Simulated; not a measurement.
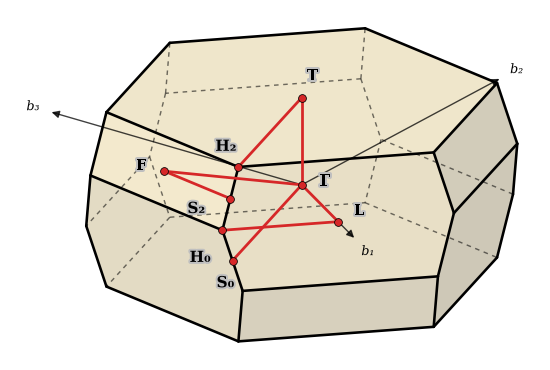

The figure shows the first Brillouin zone with its special points and a band path. Crystal: LiAlO2, the end point of a relaxation with DFT PBE, scalar-relativistic, plane waves, PAW. Symmetry computed with spglib at a tolerance of 0.002 Å; standard conventional cell.

Labels and path follow the convention of Hinuma et al. (2017), as computed by seekpath; the arrows show the directions of the reciprocal primitive vectors b₁, b₂, b₃.

### Name the Bravais lattice of the crystal.

A rhombohedral lattice (hR; extended symbol hR1). The zone is a truncated octahedron in its combinatorial type: 14 faces (6 with 4 edges, 8 with 6 edges), 36 edges, 24 vertices.

### In which order does the conventional band path visit the special points?

Γ–T–H₂ | H₀–L–Γ–S₀ | S₂–F–Γ

Timing: the PBE cell relaxation behind this (4 atoms in its input) took 7 s of wall time on 4 threads of Intel Xeon Platinum 8488C (Sapphire Rapids), with a peak memory of 0.42 GiB. The host was shared, so the time is rough. The program was a development build.
